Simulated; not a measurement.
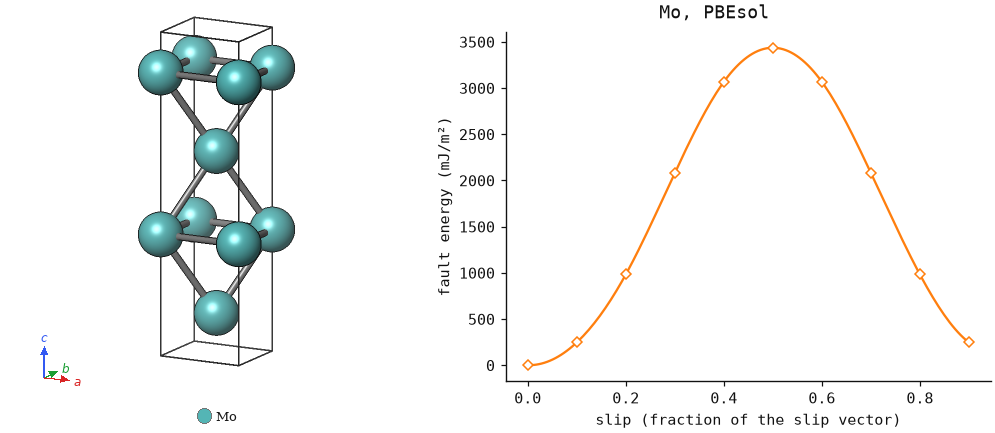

The figure shows the fault energy against slip for Mo, space group Im-3m (No. 229). The cell is drawn beside the plot.

Starting cell:
```
CELL_PARAMETERS angstrom
-1.57100 1.57100 -1.57100
-1.57100 -1.57100 1.57100
0.00000 6.28400 6.28400
ATOMIC_POSITIONS crystal
Mo 0.00000 0.00000 0.87500
Mo 0.50000 0.50000 0.12500
Mo 0.00000 0.00000 0.37500
Mo 0.50000 0.50000 0.62500
```

How it was computed, with an electronic-structure code: rigid slide of a crystal across a plane by tilting cell vector c, one fault a cell, unrelaxed, by plane-wave density functional theory with PAW datasets, free energies less that of the undisturbed cell; scalar-relativistic. Level: PBEsol, no spin polarisation.

```tsv
setting	value
wave cutoff	420 eV
k mesh	18×18×6
occupations	Gaussian
smearing width	0.15 eV
k shift	(0, 0, 0) (mesh steps)
start	as given
height of the cut	0 (fraction of cell vector c)
slip vector	(1, 1) (multiples of cell vectors a and b)
```

The points at slip 0.6, 0.7, 0.8 and 0.9 follow from computed ones by symmetry.

From this curve and the settings, what does the calculation give for the shear traction at the same points?

The shear traction goes from 0.00 GPa at slip 0.0 to −15.81 GPa at 0.9, not monotonically, with a high of 36.43 GPa at 0.3 and a low of −36.43 GPa at 0.7.

```tsv
slip (fraction of the slip vector)	shear traction (GPa)
0.0	0.00
0.1	15.81
0.2	30.72
0.3	36.43
0.4	23.20
0.5	-0.01
0.6	-23.20
0.7	-36.43
0.8	-30.72
0.9	-15.81
```

Caveats: reference crystal is not relaxed.

Cost: 6 of the runs behind this (PBEsol single point; inputs of 4 atoms) needed 19 to 32 s of wall time each (median 24 s), on 2 threads of Arm Neoverse V2 or Intel Xeon Platinum 8259CL (Skylake/Cascade Lake). Launch command: `dft run input.yaml --threads 2 --pin off --max-ram 5120MiB --backend cpu --events-out ev --progress --plain --runs-dir out`. The hosts were shared, and the program was a development build.
